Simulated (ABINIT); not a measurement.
# PtSe2 (Sudovikovite) (P-3m1) in ABINIT: equation of state

How stiff is PtSe2 (Sudovikovite) in PBEsol, and what volume does it want? The cell is scaled to several volumes.

All numbers are computed with ABINIT 10.8.3 (patched build); they aren't measurements. Logs are shortened: lines on timing, memory, paths and dates and some standing lists are left out, and cuts for length are marked. The log counts tension as positive stress, the text compression.

### 1 Starting point

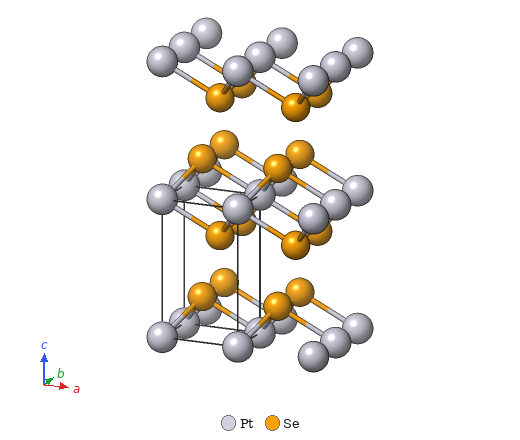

The structure, seen slightly off an axis (platinum light grey, selenium orange).

### 2 Equation of state, PBEsol

run.abi reads:

```
# Datasets: one volume each
ndtset 7
getwfk -1
scalecart1 3*0.9795861087
scalecart2 3*0.9864848297
scalecart3 3*0.9932883884
scalecart4 3*1.0000000000
scalecart5 3*1.0066227096
scalecart6 3*1.0131594038
scalecart7 3*1.0196128224

# Pseudopotentials
pp_dirpath "./"
pseudos "Pt.upf, Se.upf"

# Structure
acell 3*1.0 Angstrom
rprim
     3.7240000000     0.0000000000     0.0000000000
    -1.8620000000     3.2250786037     0.0000000000
     0.0000000000     0.0000000000     5.0620000000
ntypat 2
znucl 78 34
natom 3
typat 1 2 2
xred
     0.0000000000     0.0000000000     0.0000000000
     0.6666666667     0.3333333333     0.7500000000
     0.3333333333     0.6666666667     0.2500000000

# Plane-wave basis
ecut 43.0

# k points
kptopt 1
ngkpt 8 8 5
nshiftk 1
shiftk 0.0 0.0 0.0

# Exchange and correlation
ixc -116133

# Bands and occupations
nband 30
occopt 3
tsmear 0.05 eV

# SCF cycle
nstep 100
tolvrs 1.0e-10

# Output
iomode 3
prtwf 1
prtden 0
prteig 0
prtebands 0
```

Potentials or basis: PseudoDojo NC SR PBEsol v0.4.1 standard.

Run with:

```console
abinit run.abi > log 2>&1
```

run.abo:

```text
.Version 10.8.3 of ABINIT
 DATASET    1 : space group P-3 m 1 (#164); Bravais hP (primitive hexag.)
================================================================================
 Values of the parameters that define the memory need for DATASET  1.
     intxc =       0    ionmov =       0      iscf =       7    lmnmax =       8
     lnmax =       8     mgfft =      60  mpssoang =       4    mqgrid =    3001
     natom =       3  nloc_mem =       1    nspden =       1   nspinor =       1
    nsppol =       1      nsym =      12    n1xccc =    2501    ntypat =       2
    occopt =       3   xclevel =       2
       mpw =        5219          nfft =      121500          nkpt =          40
================================================================================
================================================================================
[... 61 lines left out ...]
 DATASET    7 : space group P-3 m 1 (#164); Bravais hP (primitive hexag.)
================================================================================
 Values of the parameters that define the memory need for DATASET  7.
     intxc =       0    ionmov =       0      iscf =       7    lmnmax =       8
     lnmax =       8     mgfft =      60  mpssoang =       4    mqgrid =    3001
     natom =       3  nloc_mem =       1    nspden =       1   nspinor =       1
    nsppol =       1      nsym =      12    n1xccc =    2501    ntypat =       2
    occopt =       3   xclevel =       2
       mpw =        5881          nfft =      121500          nkpt =          40
================================================================================
================================================================================

--------------------------------------------------------------------------------
------------- Echo of variables that govern the present computation ------------
--------------------------------------------------------------------------------
 -outvars: echo values of preprocessed input variables --------
            acell      1.8897261259E+00  1.8897261259E+00  1.8897261259E+00 Bohr
              amu      1.95080000E+02  7.89600000E+01
             ecut      4.30000000E+01 Hartree
           getwfk          -1
              ixc     -116133
           jdtset        1    2    3    4    5    6    7
         kptrlatt        8    0    0      0    8    0      0    0    5
          kptrlen1     4.68525929E+01
          kptrlen2     4.71825516E+01
          kptrlen3     4.75079588E+01
          kptrlen4     4.78289682E+01
          kptrlen5     4.81457256E+01
          kptrlen6     4.84583690E+01
          kptrlen7     4.87670293E+01
            natom           3
            nband          30
           ndtset           7
            ngfft          45      45      60
             nkpt          40
            nstep         100
             nsym          12
           ntypat           2
           occopt           3
           prtden           0
        prtebands           0
           prteig           0
            rprim1     3.6479786688E+00  0.0000000000E+00  0.0000000000E+00
                      -1.8239893344E+00  3.1592421997E+00  0.0000000000E+00
                       0.0000000000E+00  0.0000000000E+00  4.9586648822E+00
            rprim2     3.6736695058E+00  0.0000000000E+00  0.0000000000E+00
                      -1.8368347529E+00  3.1814911171E+00  0.0000000000E+00
                       0.0000000000E+00  0.0000000000E+00  4.9935862079E+00
            rprim3     3.6990059584E+00  0.0000000000E+00  0.0000000000E+00
                      -1.8495029792E+00  3.2034331287E+00  0.0000000000E+00
                       0.0000000000E+00  0.0000000000E+00  5.0280258221E+00
            rprim4     3.7240000000E+00  0.0000000000E+00  0.0000000000E+00
                      -1.8620000000E+00  3.2250786037E+00  0.0000000000E+00
                       0.0000000000E+00  0.0000000000E+00  5.0620000000E+00
            rprim5     3.7486629706E+00  0.0000000000E+00  0.0000000000E+00
                      -1.8743314853E+00  3.2464373627E+00  0.0000000000E+00
                       0.0000000000E+00  0.0000000000E+00  5.0955241560E+00
            rprim6     3.7730056198E+00  0.0000000000E+00  0.0000000000E+00
                      -1.8865028099E+00  3.2675187153E+00  0.0000000000E+00
                       0.0000000000E+00  0.0000000000E+00  5.1286129020E+00
            rprim7     3.7970381506E+00  0.0000000000E+00  0.0000000000E+00
                      -1.8985190753E+00  3.2883314976E+00  0.0000000000E+00
                       0.0000000000E+00  0.0000000000E+00  5.1612801070E+00
          spgroup         164
           tolvrs      1.00000000E-10
           tsmear      1.83746611E-03 Hartree
            typat      1  2  2
           xangst1     0.0000000000E+00  0.0000000000E+00  0.0000000000E+00
                       1.8239893344E+00  1.0530807332E+00  3.7189986617E+00
                      -5.4163989548E-17  2.1061614664E+00  1.2396662206E+00
           xangst2     0.0000000000E+00  0.0000000000E+00  0.0000000000E+00
                       1.8368347529E+00  1.0604970390E+00  3.7451896560E+00
                      -3.0297843047E-16  2.1209940781E+00  1.2483965520E+00
           xangst3     0.0000000000E+00  0.0000000000E+00  0.0000000000E+00
                       1.8495029792E+00  1.0678110429E+00  3.7710193666E+00
                      -3.8178121212E-16  2.1356220858E+00  1.2570064555E+00
           xangst4     0.0000000000E+00  0.0000000000E+00  0.0000000000E+00
                       1.8620000000E+00  1.0750262012E+00  3.7965000000E+00
                      -4.6057765790E-16  2.1500524025E+00  1.2655000000E+00
           xangst5     0.0000000000E+00  0.0000000000E+00  0.0000000000E+00
                       1.8743314853E+00  1.0821457876E+00  3.8216431170E+00
                      -4.4848820380E-17  2.1642915752E+00  1.2738810390E+00
           xangst6     0.0000000000E+00  0.0000000000E+00  0.0000000000E+00
                       1.8865028099E+00  1.0891729051E+00  3.8464596765E+00
[... 10 lines left out ...]
            xcart3     0.0000000000E+00  0.0000000000E+00  0.0000000000E+00
                       3.4950540997E+00  2.0178704253E+00  7.1261938183E+00
                      -7.2146193093E-16  4.0357408506E+00  2.3753979394E+00
            xcart4     0.0000000000E+00  0.0000000000E+00  0.0000000000E+00
                       3.5186700464E+00  2.0315050985E+00  7.1743452370E+00
                      -8.7036563314E-16  4.0630101970E+00  2.3914484123E+00
            xcart5     0.0000000000E+00  0.0000000000E+00  0.0000000000E+00
                       3.5419731763E+00  2.0449591668E+00  7.2218588421E+00
                      -8.4751987588E-17  4.0899183336E+00  2.4072862807E+00
            xcart6     0.0000000000E+00  0.0000000000E+00  0.0000000000E+00
                       3.5649736464E+00  2.0582384944E+00  7.2687553430E+00
                      -5.7601973733E-16  4.1164769888E+00  2.4229184477E+00
            xcart7     0.0000000000E+00  0.0000000000E+00  0.0000000000E+00
                       3.5876810971E+00  2.0713486472E+00  7.3150543960E+00
                      -7.2488981844E-16  4.1426972944E+00  2.4383514653E+00
             xred      0.0000000000E+00  0.0000000000E+00  0.0000000000E+00
                       6.6666666667E-01  3.3333333333E-01  7.5000000000E-01
                       3.3333333333E-01  6.6666666667E-01  2.5000000000E-01
            znucl       78.00000   34.00000

================================================================================

 chkinp: Checking input parameters for consistency, jdtset=   1.

 chkinp: Checking input parameters for consistency, jdtset=   2.
[... 29 lines left out ...]
 getcut: wavevector=  0.0000  0.0000  0.0000  ngfft=  45  45  60
         ecut(hartree)=     43.000   => boxcut(ratio)=   2.16223

--- Pseudopotential description ------------------------------------------------
- pspini: atom type   1  psp file is ./Pt.upf
12 -116133 3 -1 1358                          pspcod,pspxc,lmax,lloc,mmax
     nproj     2     2     2     2

- pspini: atom type   2  psp file is ./Se.upf
12 -116133 2 -1 1198                          pspcod,pspxc,lmax,lloc,mmax
     nproj     2     2     2     0

   4.24485340E+03                                ecore*ucvol(ha*bohr**3)
--------------------------------------------------------------------------------

================================================================================

--- !BeginCycle
iteration_state: {dtset: 1, }
solver: {iscf: 7, nstep: 100, nline: 4, wfoptalg: 0, }
tolerances: {tolvrs: 1.00E-10, }
...
[... 1104 lines left out ...]
-Cartesian components of stress tensor (GPa)         [Pressure= -4.9116E+00 GPa]
- sigma(1 1)=  5.27833504E+00  sigma(3 2)=  0.00000000E+00
- sigma(2 2)=  5.27833504E+00  sigma(3 1)=  0.00000000E+00
- sigma(3 3)=  4.17826861E+00  sigma(2 1)=  0.00000000E+00

== END DATASET(S) ==============================================================
================================================================================

 -outvars: echo values of variables after computation  --------
            acell      1.8897261259E+00  1.8897261259E+00  1.8897261259E+00 Bohr
           etotal1    -3.7281430852E+02
           etotal2    -3.7281709769E+02
           etotal3    -3.7281892319E+02
           etotal4    -3.7281988990E+02
           etotal5    -3.7282009152E+02
           etotal6    -3.7281961161E+02
           etotal7    -3.7281852525E+02
            fcart1    -0.0000000000E+00  1.2027242806E-28 -0.0000000000E+00
                       7.8119233556E-29  7.5170267537E-29 -2.3412075342E-02
                      -7.8119233556E-29 -1.9544269560E-28  2.3412075342E-02
            fcart2     1.0343056978E-28  1.1943133461E-28 -1.1564823173E-18
                      -5.1715284891E-29  2.9857833653E-28 -1.7276496422E-02
                      -5.1715284891E-29 -4.1800967115E-28  1.7276496422E-02
            fcart3    -2.5680529746E-29 -1.4826660762E-29 -0.0000000000E+00
                       1.2840264873E-28 -1.0378662533E-28 -1.1651325058E-02
                      -1.0272211898E-28  1.1861328609E-28  1.1651325058E-02
            fcart4    -0.0000000000E+00 -0.0000000000E+00 -5.7824115866E-19
[... 52 lines left out ...]
           xangst3     0.0000000000E+00  0.0000000000E+00  0.0000000000E+00
                       1.8495029792E+00  1.0678110429E+00  3.7710193666E+00
                      -3.8178121212E-16  2.1356220858E+00  1.2570064555E+00
           xangst4     0.0000000000E+00  0.0000000000E+00  0.0000000000E+00
                       1.8620000000E+00  1.0750262012E+00  3.7965000000E+00
                      -4.6057765790E-16  2.1500524025E+00  1.2655000000E+00
           xangst5     0.0000000000E+00  0.0000000000E+00  0.0000000000E+00
                       1.8743314853E+00  1.0821457876E+00  3.8216431170E+00
                      -4.4848820380E-17  2.1642915752E+00  1.2738810390E+00
           xangst6     0.0000000000E+00  0.0000000000E+00  0.0000000000E+00
                       1.8865028099E+00  1.0891729051E+00  3.8464596765E+00
                      -3.0481651782E-16  2.1783458102E+00  1.2821532255E+00
           xangst7     0.0000000000E+00  0.0000000000E+00  0.0000000000E+00
                       1.8985190753E+00  1.0961104992E+00  3.8709600802E+00
                      -3.8359517207E-16  2.1922209984E+00  1.2903200267E+00
             xred      0.0000000000E+00  0.0000000000E+00  0.0000000000E+00
                       6.6666666667E-01  3.3333333333E-01  7.5000000000E-01
                       3.3333333333E-01  6.6666666667E-01  2.5000000000E-01
 Calculation completed.
```

Run time: 36 min. Hardware: 1 thread of Arm Neoverse V1, shared host; peak memory 0.23 GiB.

What came out:

```
Equilibrium volume                        : 20.58 Å³/atom
Bulk modulus at fixed shape and positions : 127 GPa
Pressure derivative of the bulk modulus   : 4.9
```

Energy against volume, from the lowest point:
```csv
volume (Å³/atom),energy (meV/atom)
19.049,52.45
19.455,27.16
19.860,10.60
20.265,1.83
20.671,0.00
21.076,4.35
21.481,14.21
```

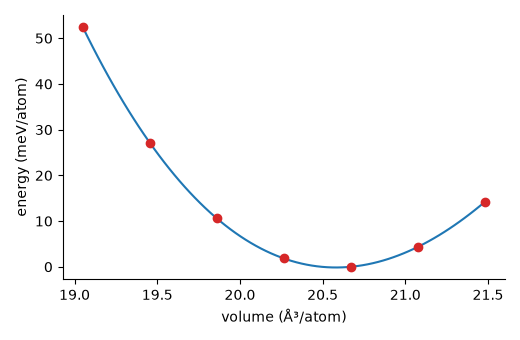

E(V) and its fit.

Caveat: pressures at fixed basis lie under the slope of the energies; the cell was scaled at fixed shape and fractional positions, which overstates the stiffness of a crystal with free parameters, most of all of layers and chains. The run has no spin-orbit coupling, so splittings on Pt are missing.
